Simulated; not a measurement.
**Single-point calculation, with input and output: Be₈CO₈ (part 2 of 4)**

Continued. System: Be₈CO₈ (slab, 17 atoms in the cell). Method: DFT, PBEsol, plane waves, PAW, spin-polarised; cutoff 420 eV, 10×6×1 k-mesh, Gaussian smearing of 0.05 eV, collinear spins. The structure derives from an entry of the Crystallography Open Database. Some settings of this run were made unusual or wrong on purpose.

Geometry of the input (Å; fractional positions):
```
2.6928  0.0000  0.0000
-1.3464  4.9559  0.0000
0.0000  0.0000  26.2934
Be 0.8791  0.7582  0.3233
Be 0.1476  0.2951  0.3363
O  0.7321  0.4641  0.3528
O  0.0005  0.0010  0.3659
Be 0.4898  0.9796  0.4015
Be 0.7583  0.5165  0.4146
O  0.3428  0.6855  0.4311
O  0.6112  0.2225  0.4441
Be 0.0989  0.1979  0.4828
Be 0.3687  0.7374  0.4971
O  0.9520  0.9039  0.5078
O  0.2211  0.4423  0.5227
Be 0.7067  0.4135  0.5617
Be 0.9785  0.9569  0.5797
O  0.5589  0.1178  0.5838
O  0.8293  0.6587  0.6000
C  1.3293  0.6587  0.6386
```

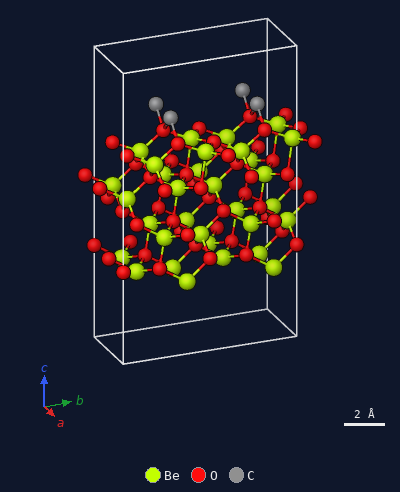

The input geometry (ball-and-stick view of the 2 × 2 repeat of the cell, with the vacuum cut short, seen slightly off an axis; bonded neighbours outside the cell are drawn too).

**The program's output, continued**
```
SCF iter   1: F=—  HF=-5477.923987 eV  |F-HF|=—  |Δ(HF+E_count)|=         —  Δρ=4.91e-2 (↑4.91e-2 ↓4.68e-2)  dr2=3.55e1  dr2_m=4.93e-1  M=1.002 μB ∫|m|=1.173 μB  β_m=0.30  ethr=3.10e-3  p=0.000 e·Å  D=2.43e-6 V/Å  ΔV_dip=-0.00 eV  dr2_dipole=1.96e0  V_vac-E_F(+/−)=6.14/6.14 eV  ⟨swp⟩=11.5  Hψ=22338  notcnv=0  defer=314
efield: sawtooth ramp at fractional position 0.9609 (placed from the atoms, in the widest stretch of the axis that holds none; the zero of the levels goes with the place), width 0.0400; the density the first Hamiltonian is built on has a dipole p = 0.000 e·Å; the dipole correction subtracts the counter field D = 2.43e-6 V/Å, which shifts the + side's vacuum level by -0.00 eV against the − side's; the planar-averaged density in the ramp window peaks in size at 1.7e-6 e/Å³
preconditioner: auto → LDOS  [metal: Δε(μ)=0.001 eV  Ē_g=14.252 eV  σ=0.050 eV  W_gap=0.02  n_scr=42 (ndim 8)  ℏωp=14.3 eV  f_vac=0.572  D(μ)=2.28/eV (n_scr^D=8)]
spin=Collinear: LDOS preconditioning applied to the charge; magnetization (m = ρ↑ − ρ↓) channel mixes plain (no charge-response kernel on spin).
SCF iter   2: F=—  HF=-5470.150643 eV  |F-HF|=—  |Δ(HF+E_count)|=    7.77e0  Δρ=2.37e-2 (↑2.37e-2 ↓2.28e-2)  dr2=9.20e0  dr2_m=2.53e-1  M=0.936 μB ∫|m|=1.121 μB  β_m=0.30  ethr=3.10e-3  p=-0.043 e·Å  D=-2.20e-2 V/Å  ΔV_dip=0.58 eV  dr2_dipole=1.11e0  V_vac-E_F(+/−)=6.58/6.00 eV  ⟨swp⟩=3.8  Hψ=8519  notcnv=0  defer=797  κ⁻¹=1.0e0(r=1)
SCF iter   3: F=—  HF=-5468.932982 eV  |F-HF|=—  |Δ(HF+E_count)|=    1.22e0  Δρ=1.60e-2 (↑1.60e-2 ↓1.54e-2)  dr2=3.43e0  dr2_m=1.86e-1  M=0.641 μB ∫|m|=0.860 μB  β_m=0.30  ethr=3.10e-3  p=-0.077 e·Å  D=-3.99e-2 V/Å  ΔV_dip=1.05 eV  dr2_dipole=7.17e-2  V_vac-E_F(+/−)=6.55/5.50 eV  ⟨swp⟩=2.4  Hψ=5883  notcnv=0  defer=806  κ⁻¹=1.8e-1(r=2)
SCF iter   4: F=—  HF=-5468.543721 eV  |F-HF|=—  |Δ(HF+E_count)|=   3.89e-1  Δρ=1.07e-2 (↑1.07e-2 ↓1.01e-2)  dr2=1.58e0  dr2_m=9.88e-2  M=0.656 μB ∫|m|=0.830 μB  β_m=0.30  ethr=3.10e-3  p=-0.098 e·Å  D=-5.06e-2 V/Å  ΔV_dip=1.33 eV  dr2_dipole=6.70e-2  V_vac-E_F(+/−)=6.51/5.18 eV  ⟨swp⟩=2.1  Hψ=4169  notcnv=0  defer=796  κ⁻¹=2.3e-2(r=3)
SCF iter   5: F=—  HF=-5468.288822 eV  |F-HF|=—  |Δ(HF+E_count)|=   2.55e-1  Δρ=5.09e-3 (↑5.09e-3 ↓4.70e-3)  dr2=1.56e-1  dr2_m=4.82e-2  M=0.688 μB ∫|m|=0.831 μB  β_m=0.30  ethr=2.32e-3  p=-0.127 e·Å  D=-6.57e-2 V/Å  ΔV_dip=1.73 eV  dr2_dipole=3.84e-2  V_vac-E_F(+/−)=6.44/4.71 eV  ⟨swp⟩=3.3  Hψ=6182  notcnv=0  defer=790  κ⁻¹=8.6e-4(r=4)
SCF iter   6: F=—  HF=-5468.306580 eV  |F-HF|=—  |Δ(HF+E_count)|=   1.78e-2  Δρ=3.03e-3 (↑2.93e-3 ↓3.03e-3)  dr2=5.31e-2  dr2_m=2.29e-2  M=0.760 μB ∫|m|=0.873 μB  β_m=1.00  ethr=2.30e-4  p=-0.119 e·Å  D=-6.16e-2 V/Å  ΔV_dip=1.62 eV  dr2_dipole=1.67e-2  V_vac-E_F(+/−)=6.36/4.74 eV  ⟨swp⟩=3.3  Hψ=5906  notcnv=0  defer=792  κ⁻¹=1.5e-4(r=5)
SCF iter   7: F=—  HF=-5468.336627 eV  |F-HF|=—  |Δ(HF+E_count)|=   3.00e-2  Δρ=1.07e-3 (↑1.07e-3 ↓9.91e-4)  dr2=1.38e-2  dr2_m=2.33e-3  M=0.745 μB ∫|m|=0.824 μB  β_m=0.30  ethr=7.81e-5  p=-0.118 e·Å  D=-6.11e-2 V/Å  ΔV_dip=1.61 eV  dr2_dipole=3.69e-3  V_vac-E_F(+/−)=6.33/4.73 eV  ⟨swp⟩=2.0  Hψ=4746  notcnv=0  defer=792  κ⁻¹=3.4e-5(r=6)
SCF iter   8: F=—  HF=-5468.337832 eV  |F-HF|=—  |Δ(HF+E_count)|=   1.21e-3  Δρ=8.15e-4 (↑8.15e-4 ↓7.99e-4)  dr2=1.94e-3  dr2_m=1.72e-3  M=0.732 μB ∫|m|=0.808 μB  β_m=1.20  ethr=2.02e-5  p=-0.116 e·Å  D=-5.96e-2 V/Å  ΔV_dip=1.57 eV  dr2_dipole=1.04e-4  V_vac-E_F(+/−)=6.33/4.76 eV  ⟨swp⟩=1.6  Hψ=2764  notcnv=0  defer=792
Mixer restart at iter 8: flushing history
spin-set hold released at iteration 8 (site moments contracting): the magnetisation degrees of freedom join the quasi-Newton model from the next iteration; the mixer history was flushed
SCF iter   9: F=—  HF=-5468.339501 eV  |F-HF|=—  |Δ(HF+E_count)|=   1.67e-3  Δρ=3.68e-4 (↑3.68e-4 ↓2.92e-4)  dr2=1.93e-3  dr2_m=1.25e-4  M=0.723 μB ∫|m|=0.788 μB  β_m=0.38  ethr=2.85e-6  p=-0.115 e·Å  D=-5.92e-2 V/Å  ΔV_dip=1.56 eV  dr2_dipole=7.67e-4  V_vac-E_F(+/−)=6.32/4.76 eV  ⟨swp⟩=2.2  Hψ=4750  notcnv=0  defer=792
density mixer auto → msr1: a metal under ldos (density of states about μ 0.39 of a free-electron gas's, 42 screened modes)
SCF iter  10: F=—  HF=-5468.340026 eV  |F-HF|=—  |Δ(HF+E_count)|=   5.25e-4  Δρ=3.00e-4 (↑3.00e-4 ↓2.54e-4)  dr2=9.31e-4  dr2_m=1.27e-4  M=0.725 μB ∫|m|=0.789 μB  β_m=0.69  ethr=2.84e-6  p=-0.114 e·Å  D=-5.86e-2 V/Å  ΔV_dip=1.54 eV  dr2_dipole=3.50e-4  V_vac-E_F(+/−)=6.31/4.77 eV  ⟨swp⟩=1.0  Hψ=2822  notcnv=0  defer=792
SCF iter  11: F=—  HF=-5468.340713 eV  |F-HF|=—  |Δ(HF+E_count)|=   6.87e-4  Δρ=1.16e-4 (↑1.16e-4 ↓6.96e-5)  dr2=1.50e-4  dr2_m=2.22e-5  M=0.730 μB ∫|m|=0.788 μB  β_m=0.84  ethr=1.37e-6  p=-0.110 e·Å  D=-5.69e-2 V/Å  ΔV_dip=1.50 eV  dr2_dipole=4.39e-5  V_vac-E_F(+/−)=6.30/4.80 eV  ⟨swp⟩=2.2  Hψ=4369  notcnv=0  defer=792
SCF iter  12: F=—  HF=-5468.340734 eV  |F-HF|=—  |Δ(HF+E_count)|=   2.09e-5  Δρ=7.44e-5 (↑7.44e-5 ↓3.43e-5)  dr2=2.50e-4  dr2_m=5.90e-6  M=0.731 μB ∫|m|=0.789 μB  β_m=0.92  ethr=2.20e-7  p=-0.110 e·Å  D=-5.68e-2 V/Å  ΔV_dip=1.49 eV  dr2_dipole=1.13e-4  V_vac-E_F(+/−)=6.30/4.81 eV  ⟨swp⟩=1.9  Hψ=3884  notcnv=0  defer=791
SCF iter  13: F=—  HF=-5468.340742 eV  |F-HF|=—  |Δ(HF+E_count)|=   8.69e-6  Δρ=4.86e-5 (↑4.86e-5 ↓2.75e-5)  dr2=1.21e-4  dr2_m=1.83e-6  M=0.730 μB ∫|m|=0.788 μB  β_m=0.96  ethr=2.20e-7  p=-0.110 e·Å  D=-5.68e-2 V/Å  ΔV_dip=1.49 eV  dr2_dipole=4.86e-5  V_vac-E_F(+/−)=6.30/4.81 eV  ⟨swp⟩=1.0  Hψ=2537  notcnv=0  defer=791
SCF iter  14: F=—  HF=-5468.340739 eV  |F-HF|=—  |Δ(HF+E_count)|=   3.78e-6  Δρ=1.80e-5 (↑1.80e-5 ↓1.31e-5)  dr2=2.10e-6  dr2_m=6.95e-8  M=0.728 μB ∫|m|=0.787 μB  β_m=0.93  ethr=1.78e-7  p=-0.110 e·Å  D=-5.67e-2 V/Å  ΔV_dip=1.49 eV  dr2_dipole=1.45e-10  V_vac-E_F(+/−)=6.30/4.81 eV  ⟨swp⟩=1.1  Hψ=2600  notcnv=0  defer=791
SCF iter  15: F=—  HF=-5468.340769 eV  |F-HF|=—  |Δ(HF+E_count)|=   3.05e-5  Δρ=1.41e-5 (↑1.41e-5 ↓8.86e-6)  dr2=5.01e-6  dr2_m=8.55e-8  M=0.728 μB ∫|m|=0.787 μB  β_m=0.93  ethr=3.08e-9  p=-0.110 e·Å  D=-5.67e-2 V/Å  ΔV_dip=1.49 eV  dr2_dipole=2.27e-6  V_vac-E_F(+/−)=6.30/4.81 eV  ⟨swp⟩=2.2  Hψ=5203  notcnv=0  defer=791
SCF iter  16: F=—  HF=-5468.340769 eV  |F-HF|=—  |Δ(HF+E_count)|=   3.26e-7  Δρ=8.82e-6 (↑8.82e-6 ↓6.01e-6)  dr2=2.45e-6  dr2_m=3.02e-8  M=0.728 μB ∫|m|=0.787 μB  β_m=0.83  ethr=3.08e-9  p=-0.110 e·Å  D=-5.67e-2 V/Å  ΔV_dip=1.49 eV  dr2_dipole=1.11e-6  V_vac-E_F(+/−)=6.30/4.81 eV  ⟨swp⟩=2.0  Hψ=4448  notcnv=0  defer=791
SCF iter  17: F=—  HF=-5468.340769 eV  |F-HF|=—  |Δ(HF+E_count)|=   2.09e-7  Δρ=3.92e-6 (↑3.92e-6 ↓3.62e-6)  dr2=2.10e-7  dr2_m=2.45e-9  M=0.728 μB ∫|m|=0.787 μB  β_m=0.75  ethr=3.08e-9  p=-0.110 e·Å  D=-5.67e-2 V/Å  ΔV_dip=1.49 eV  dr2_dipole=4.18e-8  V_vac-E_F(+/−)=6.30/4.81 eV  ⟨swp⟩=2.6  Hψ=4209  notcnv=0  defer=791
SCF iter  18: F=—  HF=-5468.340770 eV  |F-HF|=—  |Δ(HF+E_count)|=   3.54e-7  Δρ=1.85e-6 (↑1.50e-6 ↓1.85e-6)  dr2=3.31e-8  dr2_m=2.39e-9  M=0.728 μB ∫|m|=0.787 μB  β_m=0.70  ethr=3.09e-10  p=-0.110 e·Å  D=-5.67e-2 V/Å  ΔV_dip=1.49 eV  dr2_dipole=1.59e-9  V_vac-E_F(+/−)=6.30/4.81 eV  ⟨swp⟩=2.1  Hψ=4555  notcnv=0  defer=791
SCF iter  19: F=—  HF=-5468.340770 eV  |F-HF|=—  |Δ(HF+E_count)|=   6.49e-8  Δρ=1.23e-6 (↑1.14e-6 ↓1.23e-6)  dr2=1.12e-8  dr2_m=1.90e-9  M=0.728 μB ∫|m|=0.787 μB  β_m=0.65  ethr=4.87e-11  p=-0.110 e·Å  D=-5.67e-2 V/Å  ΔV_dip=1.49 eV  dr2_dipole=2.78e-11  V_vac-E_F(+/−)=6.30/4.81 eV  ⟨swp⟩=2.3  Hψ=4568  notcnv=0  defer=791
SCF iter  20: F=—  HF=-5468.340770 eV  |F-HF|=—  |Δ(HF+E_count)|=   3.50e-8  Δρ=9.09e-7 (↑8.64e-7 ↓9.09e-7)  dr2=2.75e-9  dr2_m=2.04e-9  M=0.728 μB ∫|m|=0.787 μB  β_m=0.75  ethr=1.64e-11  p=-0.110 e·Å  D=-5.67e-2 V/Å  ΔV_dip=1.49 eV  dr2_dipole=1.43e-10  V_vac-E_F(+/−)=6.30/4.81 eV  ⟨swp⟩=3.0  Hψ=5050  notcnv=0  defer=791
SCF iter  21: F=—  HF=-5468.340770 eV  |F-HF|=—  |Δ(HF+E_count)|=   3.10e-8  Δρ=8.99e-7 (↑8.47e-7 ↓8.99e-7)  dr2=6.45e-10  dr2_m=2.30e-9  M=0.728 μB ∫|m|=0.788 μB  β_m=0.87  ethr=4.04e-12  p=-0.110 e·Å  D=-5.67e-2 V/Å  ΔV_dip=1.49 eV  dr2_dipole=7.92e-13  V_vac-E_F(+/−)=6.30/4.81 eV  ⟨swp⟩=3.3  Hψ=5902  notcnv=0  defer=791
SCF iter  22: F=—  HF=-5468.340770 eV  |F-HF|=—  |Δ(HF+E_count)|=   1.77e-8  Δρ=9.23e-7 (↑9.11e-7 ↓9.23e-7)  dr2=9.27e-10  dr2_m=2.44e-9  M=0.728 μB ∫|m|=0.788 μB  β_m=0.94  ethr=9.49e-13 (applied; sched 1.00e-12)  p=-0.110 e·Å  D=-5.67e-2 V/Å  ΔV_dip=1.49 eV  dr2_dipole=1.50e-12  V_vac-E_F(+/−)=6.30/4.81 eV  ⟨swp⟩=2.8  Hψ=5668  notcnv=0  defer=791
SCF iter  23: F=—  HF=-5468.340770 eV  |F-HF|=—  |Δ(HF+E_count)|=   2.07e-8  Δρ=9.34e-7 (↑9.34e-7 ↓9.28e-7)  dr2=3.19e-10  dr2_m=2.71e-9  M=0.727 μB ∫|m|=0.788 μB  β_m=0.97  ethr=1.00e-12  p=-0.110 e·Å  D=-5.67e-2 V/Å  ΔV_dip=1.49 eV  dr2_dipole=1.33e-11  V_vac-E_F(+/−)=6.30/4.81 eV  ⟨swp⟩=3.0  Hψ=5592  notcnv=0  defer=791
SCF iter  24: F=-5468.340770 eV  HF=-5468.340770 eV  |F-HF|=7.66e-9  |Δ(HF+E_count)|=   8.87e-8  Δρ=1.25e-6 (↑1.25e-6 ↓1.07e-6)  dr2=5.02e-9  dr2_m=3.90e-9  M=0.727 μB ∫|m|=0.789 μB  β_m=0.90  ethr=4.69e-13 (applied; sched 1.00e-12)  p=-0.110 e·Å  D=-5.67e-2 V/Å  ΔV_dip=1.49 eV  dr2_dipole=1.49e-9  V_vac-E_F(+/−)=6.30/4.81 eV  ⟨swp⟩=4.5  Hψ=7760  notcnv=0  defer=792  recentre
SCF iter  25: F=-5468.340770 eV  HF=-5468.340770 eV  |F-HF|=1.20e-8  |Δ(HF+E_count)|=   6.53e-9  Δρ=1.12e-6 (↑1.12e-6 ↓1.09e-6)  dr2=6.22e-10  dr2_m=3.78e-9  M=0.727 μB ∫|m|=0.788 μB  β_m=0.75  ethr=1.00e-12  p=-0.110 e·Å  D=-5.67e-2 V/Å  ΔV_dip=1.49 eV  dr2_dipole=4.44e-11  V_vac-E_F(+/−)=6.30/4.81 eV  ⟨swp⟩=2.4  Hψ=4683  notcnv=0  defer=791
SCF iter  26: F=-5468.340770 eV  HF=-5468.340770 eV  |F-HF|=1.85e-8  |Δ(HF+E_count)|=   1.54e-7  Δρ=1.35e-6 (↑1.35e-6 ↓1.35e-6)  dr2=2.80e-10  dr2_m=5.75e-9  M=0.726 μB ∫|m|=0.789 μB  β_m=0.63  ethr=9.14e-13 (applied; sched 1.00e-12)  p=-0.110 e·Å  D=-5.67e-2 V/Å  ΔV_dip=1.49 eV  dr2_dipole=1.35e-12  V_vac-E_F(+/−)=6.30/4.81 eV  ⟨swp⟩=4.4  Hψ=7441  notcnv=0  defer=791
SCF iter  27: F=-5468.340770 eV  HF=-5468.340770 eV  |F-HF|=3.13e-8  |Δ(HF+E_count)|=   3.17e-7  Δρ=1.74e-6 (↑1.74e-6 ↓1.74e-6)  dr2=1.87e-10  dr2_m=9.72e-9  M=0.724 μB ∫|m|=0.791 μB  β_m=0.57  ethr=4.12e-13 (applied; sched 1.00e-12)  p=-0.110 e·Å  D=-5.67e-2 V/Å  ΔV_dip=1.49 eV  dr2_dipole=3.83e-12  V_vac-E_F(+/−)=6.30/4.81 eV  ⟨swp⟩=4.9  Hψ=8596  notcnv=0  defer=792
SCF iter  28: F=-5468.340771 eV  HF=-5468.340771 eV  |F-HF|=5.63e-8  |Δ(HF+E_count)|=   6.92e-7  Δρ=2.36e-6 (↑2.36e-6 ↓2.35e-6)  dr2=6.02e-10  dr2_m=1.78e-8  M=0.722 μB ∫|m|=0.793 μB  β_m=0.71  ethr=2.76e-13 (applied; sched 1.00e-12)  p=-0.110 e·Å  D=-5.67e-2 V/Å  ΔV_dip=1.49 eV  dr2_dipole=3.22e-10  V_vac-E_F(+/−)=6.30/4.81 eV  ⟨swp⟩=5.8  Hψ=9797  notcnv=0  defer=792
SCF iter  29: F=-5468.340773 eV  HF=-5468.340773 eV  |F-HF|=9.11e-8  |Δ(HF+E_count)|=   1.54e-6  Δρ=3.25e-6 (↑3.25e-6 ↓3.15e-6)  dr2=9.36e-9  dr2_m=3.27e-8  M=0.718 μB ∫|m|=0.797 μB  β_m=0.86  ethr=8.85e-13 (applied; sched 1.00e-12)  p=-0.110 e·Å  D=-5.67e-2 V/Å  ΔV_dip=1.49 eV  dr2_dipole=5.34e-9  V_vac-E_F(+/−)=6.30/4.81 eV  ⟨swp⟩=5.6  Hψ=9752  notcnv=0  defer=791
SCF iter  30: F=-5468.340775 eV  HF=-5468.340775 eV  |F-HF|=2.24e-8  |Δ(HF+E_count)|=   2.48e-6  Δρ=4.22e-6 (↑4.22e-6 ↓3.64e-6)  dr2=1.15e-7  dr2_m=4.79e-8  M=0.714 μB ∫|m|=0.803 μB  β_m=0.93  ethr=1.00e-12  p=-0.110 e·Å  D=-5.67e-2 V/Å  ΔV_dip=1.49 eV  dr2_dipole=6.38e-8  V_vac-E_F(+/−)=6.30/4.81 eV  ⟨swp⟩=5.8  Hψ=9822  notcnv=0  defer=791
SCF iter  31: F=-5468.340770 eV  HF=-5468.340770 eV  |F-HF|=2.97e-8  |Δ(HF+E_count)|=   4.74e-6  Δρ=1.74e-6 (↑1.74e-6 ↓1.73e-6)  dr2=8.35e-10  dr2_m=9.47e-9  M=0.725 μB ∫|m|=0.791 μB  β_m=0.93  ethr=1.00e-12  p=-0.110 e·Å  D=-5.67e-2 V/Å  ΔV_dip=1.49 eV  dr2_dipole=8.42e-11  V_vac-E_F(+/−)=6.30/4.81 eV  ⟨swp⟩=6.5  Hψ=11405  notcnv=0  defer=791  recentre
SCF iter  32: F=-5468.340778 eV  HF=-5468.340779 eV  |F-HF|=6.86e-7  |Δ(HF+E_count)|=   8.92e-6  Δρ=4.90e-6 (↑4.90e-6 ↓3.25e-6)  dr2=5.43e-7  dr2_m=4.36e-8  M=0.706 μB ∫|m|=0.810 μB  β_m=0.69  ethr=1.00e-12  p=-0.110 e·Å  D=-5.67e-2 V/Å  ΔV_dip=1.49 eV  dr2_dipole=2.95e-7  V_vac-E_F(+/−)=6.30/4.81 eV  ⟨swp⟩=7.0  Hψ=12110  notcnv=0  defer=791
```

Timing: the run behind this (17 atoms in its input) took 2.3 min on 4 threads of Arm Neoverse V2, with a peak memory of 1.2 GiB. Launch command: `dft run input.yaml --threads 4 --pin off --max-ram 10240MiB --backend cpu --events-out ev --progress --plain --runs-dir out`. The host was shared, and the program was a development build.
